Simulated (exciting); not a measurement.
**CuPd: 7 runs along one coordinate**

System: CuPd (2 atoms in the cell).
Method: Kohn-Sham DFT of a periodic cell, PBEsol, all-electron LAPW+lo, shipped species files, no spin polarisation (exciting sodium).

The 7 runs differ only in the geometry, by an even scaling of the cell at fixed fractional positions. The structure derives from a Materials Project entry.

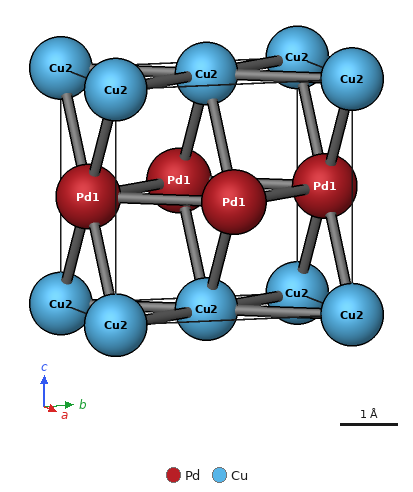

Figure 1. The structure of run 4 (ball-and-stick view of the cell 2 times as large as that of the calculation, set on its symmetry axes, seen slightly off an axis; atoms are numbered from 1 in the order of the input). An atom can appear more than once, as a periodic image.

**Input of run 4**
```
<input>
  <title>CuPd</title>
  <structure speciespath="./" tshift="false">
    <crystal scale="1">
      <basevect>2.867332471500 -4.151671604019 0.000000000000</basevect>
      <basevect>2.867332471500 4.151671604019 0.000000000000</basevect>
      <basevect>0.000000000000 0.000000000000 7.914171120207</basevect>
    </crystal>
    <species speciesfile="Pd.xml" rmt="2.3">
      <atom coord="0.500000000000 0.500000000000 0.500000000000"/>
    </species>
    <species speciesfile="Cu.xml" rmt="2">
      <atom coord="0.000000000000 0.000000000000 0.000000000000"/>
    </species>
  </structure>
  <groundstate do="fromscratch" ngridk="11 11 7" rgkmax="9" gmaxvr="14" lmaxapw="10" lmaxmat="10" lmaxvr="8" xctype="GGA_PBE_SOL" stype="Fermi Dirac" swidth="0.00183747" nempty="18" ValenceRelativity="iora*" epsengy="1e-05" epspot="1e-05" maxscl="60" tforce="true" outputlevel="normal"/>
  <properties>
    <chargedensityplot>
      <plot3d>
        <box grid="14 14 21">
          <origin coord="0 0 0"/>
          <point coord="1 0 0"/>
          <point coord="0 1 0"/>
          <point coord="0 0 1"/>
        </box>
      </plot3d>
    </chargedensityplot>
    <elfplot>
      <plot3d>
        <box grid="14 14 21">
          <origin coord="0 0 0"/>
          <point coord="1 0 0"/>
          <point coord="0 1 0"/>
          <point coord="0 0 1"/>
        </box>
      </plot3d>
    </elfplot>
    <exccplot>
      <plot3d>
        <box grid="14 14 21">
          <origin coord="0 0 0"/>
          <point coord="1 0 0"/>
          <point coord="0 1 0"/>
          <point coord="0 0 1"/>
        </box>
      </plot3d>
    </exccplot>
  </properties>
</input>
```

Command:
```bash
OMP_NUM_THREADS=1 exciting_smp
```

Run 6 has the same physical settings and fractional positions; its lattice vectors (Å) are:
```
   1.537294   -2.225881    0.000000
   1.537294    2.225881    0.000000
   0.000000    0.000000    4.243111
```

**Results, with one run withheld**

```csv
run,volume per atom (Å³),"free energy per atom, from the lowest run given (meV)"
1,13.123,0.00
2,13.402,0.33
3,13.682,6.41
4,13.961,18.39
5,14.240,34.75
6,14.519,?
7,14.798,79.75
```

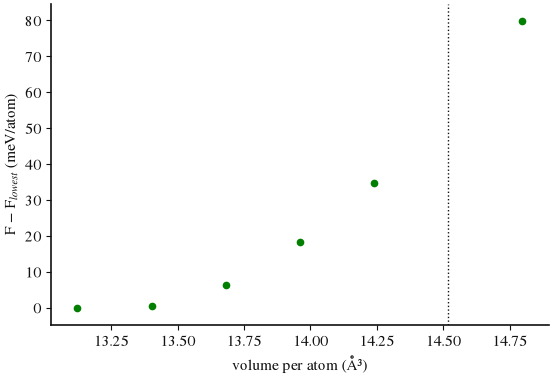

Figure 2. Free energy per atom of the runs given; the dotted line marks run 6.

Fit the runs given and predict run 6.

A cubic polynomial in V^(−2/3) (the Birch–Murnaghan form), fitted to the 6 runs given, misses them by at most 0.16 meV per atom. With x = V^(−2/3) − 0.17340 Å⁻², it reads F = 12.993 − 5260.8 x + 4.9791e+05 x² + 1.4648e+06 x³ (meV per atom). At run 6 it gives 55.42 meV per atom, and the run itself gives 55.49. The fit has its minimum at 13.253 Å³ per atom, where V d²F/dV² gives 178 GPa. Cell shape and fractional positions are held, so this is the stiffness under even scaling; the relaxed bulk modulus wasn't computed.

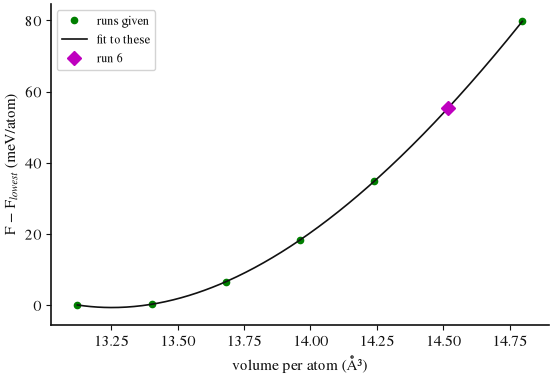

Figure 3. The fit and the withheld run.

**Some lines of the output (run 6)**
```
[...]
 Absolute change in total energy   (target) :  0.312165E-04  ( 0.100000E-04)
 Total energy                               :     -6698.30722405
 Fermi energy                               :         0.28171574
 DOS at Fermi energy (states/Ha/cell)       :        34.33888649
 Absolute change in total energy   (target) :  0.519169E-04  ( 0.100000E-04)
 Total energy                               :     -6698.30723328
 Fermi energy                               :         0.28171573
 DOS at Fermi energy (states/Ha/cell)       :        34.33882642
 Absolute change in total energy   (target) :  0.923208E-05  ( 0.100000E-04)
 Total energy                               :     -6698.30722363
 DOS at Fermi energy (states/Ha/cell)       :        34.33885285
 Absolute change in total energy   (target) :  0.964714E-05  ( 0.100000E-04)
 Total energy                               :     -6698.30722037
 DOS at Fermi energy (states/Ha/cell)       :        34.33885797
```

Wall-clock times with 2 atoms in the input: PBEsol equation of state (6 runs), 7.3 to 14 min each; PBEsol single point, 13 min. They ran on one thread of Intel Xeon at 2.5 GHz (Skylake/Cascade Lake). Each time covers all that its run computed. The hosts were shared, so the times are rough.
